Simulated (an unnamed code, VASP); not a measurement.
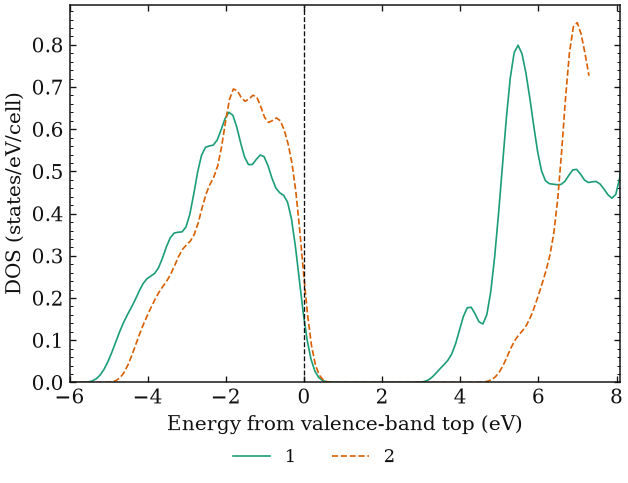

Total densities of states of rocksalt LiH, space group Fm-3m, 2 atoms in the primitive cell (cubic a = 4.074 Å), by two methods on the same cell. The DOS curves are built from the levels of the k mesh with Gaussians 0.55 eV wide, which also blur the band edges; ripples of that width can come from the mesh. Each is counted from its own valence-band top.

Which curve is which? The methods: TB-mBJ (VASP), BLYP (unnamed-code LAPW).

Answer. 1 is BLYP (unnamed-code LAPW); 2 is TB-mBJ (VASP). BLYP (unnamed-code LAPW) gives a gap of 3.45 eV and TB-mBJ (VASP) gives a gap of 5.05 eV.

Settings. BLYP (unnamed-code LAPW): all-electron LAPW, no spin polarisation, no spin-orbit coupling, 11×11×11 k mesh, Gaussian smearing of 0.01 eV (unnamed code). TB-mBJ (VASP): VASP PAW PBE potentials, release 64 (Li_sv, H), no spin polarisation, no spin-orbit coupling, 12×12×12 k mesh, 520 eV cutoff, Gaussian smearing of 0.02 eV (VASP).

Gaps are the smallest over all k points computed. The two runs differ in program as well. BLYP (unnamed-code LAPW): the mesh misses the band edges, which the band path finds closer together. LDA, GGA and most meta-GGA functionals understate gaps. TB-mBJ (VASP): the PAW data sets were made with another functional. TB-mBJ (VASP): this is a model potential built to give gaps, with no total energy.

How long it took:

- unnamed code: 2 s of wall time on 1 thread of an Arm Neoverse V1, started by `dft run input.yaml --threads 1 --pin off --max-ram 3072MiB --backend cpu --events-out ev --progress --plain --runs-dir out`.

Each time is that of a single run on a shared host, so it is rough. A time includes anything else that the run computed. The unnamed code was a development build. These times show the scale of the cost.
